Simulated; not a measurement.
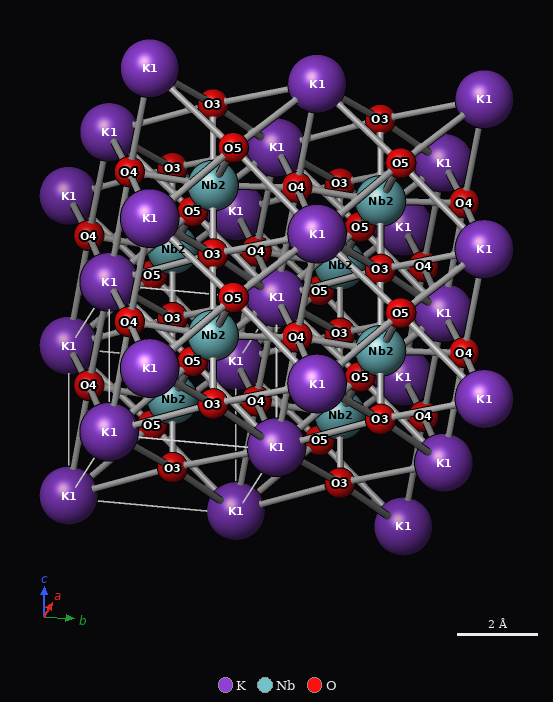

**Figure 1.** The structure as given in the input (ball-and-stick view of the cell of the calculation, repeated 2 × 2 × 2, seen at an oblique angle; atoms are numbered from 1 in the order of the input).

# What a change does: single-point calculation on KNbO$_{3}$

System: KNbO$_{3}$ (5 atoms in the cell).
Method of run 1: DFT PBEsol, scalar-relativistic, plane waves, PAW, no spin polarisation.

The structure derives from an entry of the Crystallography Open Database. Text and figures count atoms from 1; the logs count them from 0 in places.

The input, run 1:
```yaml
crystal:
  lattice:
    - [4.31568, 0.0, 0.0]
    - [0.0, 4.31568, 0.0]
    - [0.0, 0.0, 4.063]
  atoms:
    - { symbol: K, position: [0.0, 0.0, 0.018] }
    - { symbol: Nb, position: [0.5, 0.5, 0.5] }
    - { symbol: O, position: [0.5, 0.5, 0.044] }
    - { symbol: O, position: [0.5, 0.0, 0.54] }
    - { symbol: O, position: [0.0, 0.5, 0.54] }
basis:
  ecutwfc: 420
kpoints:
  mp_grid: { grid: [8, 8, 8] }
hamiltonian:
  xc: pbesol
scf:
  occupations: { method: gaussian, width: 0.05 }
output:
  forces: true
  stress: true
  eigenvalues: true
```

Hardware: 1 thread of an x86-64 CPU, shared host.

Output, shortened to warnings, some set-up lines, iterations and results (run 1):
```
Basis set: ecut = 420 eV, 1469 PW (Γ), exchange–correlation on 60×60×60 points (8 copies of the dense FFT grid, shifted against one another)
Symmetry: 8 space group operations
k-points: 75 of 512 (time reversal used)
Initial density: superposition of atomic densities (neutral atoms: chi_scale 0, normalization atom), corrected by the library's trained network
[...]
SCF iter   1: F=—  HF=-7698.265470 eV  |F-HF|=—  |Δ(HF+E_count)|=         —  Δρ=1.61e-2  dr2=1.79e-1  ethr=1.77e-3  ⟨swp⟩=6.1  Hψ=9100  notcnv=0
SCF iter   2: F=—  HF=-7698.241330 eV  |F-HF|=—  |Δ(HF+E_count)|=   2.41e-2  Δρ=8.24e-3  dr2=5.76e-2  ethr=4.49e-4  ⟨swp⟩=2.0  Hψ=3562  notcnv=0  defer=75
SCF iter   3: F=—  HF=-7698.231501 eV  |F-HF|=—  |Δ(HF+E_count)|=   9.83e-3  Δρ=1.68e-3  dr2=2.28e-3  ethr=1.44e-4  ⟨swp⟩=2.0  Hψ=2775  notcnv=0
SCF iter   4: F=—  HF=-7698.231119 eV  |F-HF|=—  |Δ(HF+E_count)|=   3.83e-4  Δρ=6.42e-4  dr2=3.14e-4  ethr=5.70e-6  ⟨swp⟩=2.0  Hψ=3206  notcnv=0
SCF iter   5: F=—  HF=-7698.231094 eV  |F-HF|=—  |Δ(HF+E_count)|=   2.50e-5  Δρ=3.25e-4  dr2=7.39e-5  ethr=7.85e-7  ⟨swp⟩=2.0  Hψ=2861  notcnv=0
SCF iter   6: F=—  HF=-7698.231060 eV  |F-HF|=—  |Δ(HF+E_count)|=   3.42e-5  Δρ=7.96e-5  dr2=9.39e-6  ethr=1.85e-7  ⟨swp⟩=2.2  Hψ=2557  notcnv=0
SCF iter   7: F=—  HF=-7698.231060 eV  |F-HF|=—  |Δ(HF+E_count)|=   2.75e-7  Δρ=2.47e-5  dr2=8.59e-7  ethr=2.35e-8  ⟨swp⟩=2.7  Hψ=2593  notcnv=0
SCF iter   8: F=-7698.231060 eV  HF=-7698.231060 eV  |F-HF|=7.00e-9  |Δ(HF+E_count)|=   2.53e-7  Δρ=4.84e-6  dr2=2.38e-8  ethr=2.50e-10  ⟨swp⟩=3.0  Hψ=6871  notcnv=0
SCF 1 converged in 8 iterations: F = -7698.231060 eV  dr2 = 2.38e-8
SCF converged after 8 iterations
Free energy (F): -7698.231060 eV
Harris-Foulkes:  -7698.231060 eV  (|F-HF|=7.00e-9)
Internal energy: -7698.231060 eV  (E = F + TS)
E sigma→0 (E₀):  -7698.231060 eV
Fermi energy:    6.905234 eV
--- Per-component energies (eV) ---
  E_band       = -307.054542
  E_kinetic    = 1155.898924
  E_local      = -2597.620014  (includes V_loc(G=0)·N_el)
  E_nonlocal   = 273.568373
  E_hartree    = 876.213290
  E_xc         = -522.384282
  E_vxc        = -651.057001  (∫ρ·V_xc dr)
  E_paw        = -4232.654282  (= ΣΔE_a)
  E_vpaw       = -240.276701  (= ΣTr[D̂ρ^β])
  E_aug_tail   = 0.007241  (compensation charges beyond the density's cutoff)
  E_ewald      = -2651.662769
  E_core_change = 0.402458  (= ΣΔE_core)
  E_smearing   = -0.000000  (= −TS)
  E_closure    = -0.000000  (closes the sum)
  Σ components = -7698.231060   (vs F -7698.231060, Δ=0.00e0)
--- Forces (eV/Å), atoms counted from 1 ---
  atom   1  K     -0.00000000     0.00000000    -0.05250127
  atom   2  Nb    -0.00000000     0.00000000     0.13726100
  atom   3  O     -0.00000000     0.00000000     0.46975095
  atom   4  O      0.00000000     0.00000000    -0.27725380
  atom   5  O      0.00000000     0.00000000    -0.27725380
  max |Σ_I F_I| component: 3.09e-6 eV/Å
--- Stress (GPa, compression-positive) ---
      -24.929581       0.000000      -0.000000
        0.000000     -24.929581       0.000000
       -0.000000       0.000000      -8.844768
  P = ⅓ Tr σ = -19.5680 GPa (-195.680 kbar)
```

Run 2 used a changed input.

The two runs side by side:

```csv
quantity,run 1,run 2
outcome,converged,converged
free energy per atom (eV),−1539.6462,−1539.5847
gap on the mesh (eV),1.12,1.16
pressure (GPa),−19.57,−4.93
volume per atom (Å³),15.13,13.92
largest force (eV/Å),0.470,3.827
SCF iterations,8,8
irreducible k-points,75,75
plane waves at Γ,1469,1381
wall time (shared host),7.9 s,7.3 s
```

What was changed in the input?

The change (lines with − go, lines with + come):
```diff
-    - [0.0, 0.0, 4.063]
+    - [0.0, 0.0, 3.73796]
```

With the same functional and potentials, run 2 lies 61.6 meV per atom higher. The gap on the mesh goes from 1.12 to 1.16 eV. The pressure goes from −19.57 to −4.93 GPa. The largest force goes from 0.470 to 3.827 eV/Å. The volume per atom goes from 15.13 to 13.92 Å³. The number of SCF iterations is the same. The plane waves at Γ go from 1469 to 1381.

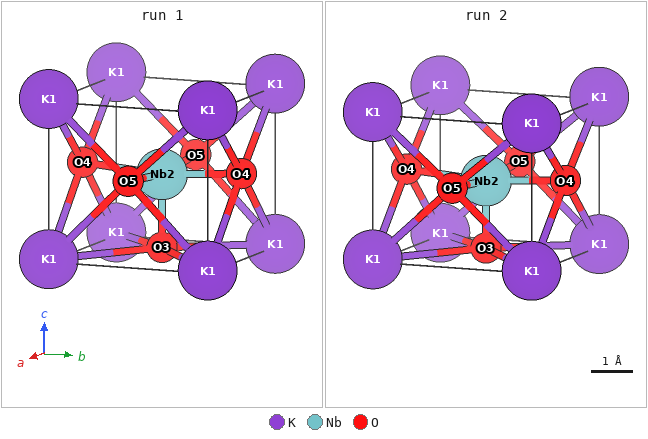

**Figure 2.** The two input geometries at one scale (ball-and-stick view of the cell of the calculation, seen slightly off an axis). The atoms keep their places relative to the cell (all moves are under 0.005 Å). Cell: a = b stay at 4.316 Å, c 4.063 → 3.738 Å (−8.0 %). Volume −8.0 %. Among the contacts that change: Nb2–O3 2.210 → 2.033 Å, K1–O4 3.026 → 2.909 Å.

Output, shortened to warnings, some set-up lines, iterations and results (run 2):
```
Basis set: ecut = 420 eV, 1381 PW (Γ), exchange–correlation on 60×60×50 points (8 copies of the dense FFT grid, shifted against one another)
Symmetry: 8 space group operations
k-points: 75 of 512 (time reversal used)
Initial density: superposition of atomic densities (neutral atoms: chi_scale 0, normalization atom), corrected by the library's trained network
[...]
SCF iter   1: F=—  HF=-7697.959509 eV  |F-HF|=—  |Δ(HF+E_count)|=         —  Δρ=1.70e-2  dr2=1.80e-1  ethr=1.77e-3  ⟨swp⟩=5.8  Hψ=8971  notcnv=0
SCF iter   2: F=—  HF=-7697.930759 eV  |F-HF|=—  |Δ(HF+E_count)|=   2.88e-2  Δρ=7.65e-3  dr2=4.18e-2  ethr=4.50e-4  ⟨swp⟩=2.0  Hψ=3639  notcnv=0  defer=75
SCF iter   3: F=—  HF=-7697.923418 eV  |F-HF|=—  |Δ(HF+E_count)|=   7.34e-3  Δρ=1.95e-3  dr2=2.43e-3  ethr=1.05e-4  ⟨swp⟩=2.0  Hψ=2758  notcnv=0
SCF iter   4: F=—  HF=-7697.923110 eV  |F-HF|=—  |Δ(HF+E_count)|=   3.07e-4  Δρ=8.93e-4  dr2=5.29e-4  ethr=6.08e-6  ⟨swp⟩=2.4  Hψ=3104  notcnv=0
SCF iter   5: F=—  HF=-7697.923034 eV  |F-HF|=—  |Δ(HF+E_count)|=   7.64e-5  Δρ=2.89e-4  dr2=5.89e-5  ethr=1.32e-6  ⟨swp⟩=2.0  Hψ=2817  notcnv=0
SCF iter   6: F=—  HF=-7697.923251 eV  |F-HF|=—  |Δ(HF+E_count)|=   2.17e-4  Δρ=8.07e-5  dr2=8.61e-6  ethr=1.47e-7  ⟨swp⟩=2.1  Hψ=2766  notcnv=0
SCF iter   7: F=—  HF=-7697.923251 eV  |F-HF|=—  |Δ(HF+E_count)|=   5.57e-7  Δρ=2.34e-5  dr2=5.88e-7  ethr=2.15e-8  ⟨swp⟩=2.5  Hψ=2488  notcnv=0
SCF iter   8: F=-7697.923251 eV  HF=-7697.923251 eV  |F-HF|=5.89e-9  |Δ(HF+E_count)|=   7.66e-8  Δρ=4.70e-6  dr2=2.01e-8  ethr=2.50e-10  ⟨swp⟩=4.2  Hψ=6396  notcnv=0
SCF 1 converged in 8 iterations: F = -7697.923251 eV  dr2 = 2.01e-8
SCF converged after 8 iterations
Free energy (F): -7697.923251 eV
Harris-Foulkes:  -7697.923251 eV  (|F-HF|=5.89e-9)
Internal energy: -7697.923251 eV  (E = F + TS)
E sigma→0 (E₀):  -7697.923251 eV
Fermi energy:    7.977861 eV
--- Per-component energies (eV) ---
  E_band       = -268.923428
  E_kinetic    = 1167.679188
  E_local      = -2522.292970  (includes V_loc(G=0)·N_el)
  E_nonlocal   = 274.742298
  E_hartree    = 854.214071
  E_xc         = -525.477215
  E_vxc        = -655.181748  (∫ρ·V_xc dr)
  E_paw        = -4234.213896  (= ΣΔE_a)
  E_vpaw       = -242.302734  (= ΣTr[D̂ρ^β])
  E_aug_tail   = 0.007239  (compensation charges beyond the density's cutoff)
  E_ewald      = -2712.984424
  E_core_change = 0.402458  (= ΣΔE_core)
  E_smearing   = -0.000000  (= −TS)
  E_closure    = -0.000000  (closes the sum)
  Σ components = -7697.923251   (vs F -7697.923251, Δ=0.00e0)
--- Forces (eV/Å), atoms counted from 1 ---
  atom   1  K     -0.00000000     0.00000000    -0.00423504
  atom   2  Nb    -0.00000000     0.00000000     3.82734097
  atom   3  O     -0.00000000     0.00000000    -3.36788178
  atom   4  O      0.00000000     0.00000000    -0.22760301
  atom   5  O      0.00000000     0.00000000    -0.22760301
  max |Σ_I F_I| component: 1.81e-5 eV/Å
--- Stress (GPa, compression-positive) ---
      -22.607280       0.000000      -0.000000
        0.000000     -22.607280       0.000000
       -0.000000       0.000000      30.430582
  P = ⅓ Tr σ = -4.9280 GPa (-49.280 kbar)
```
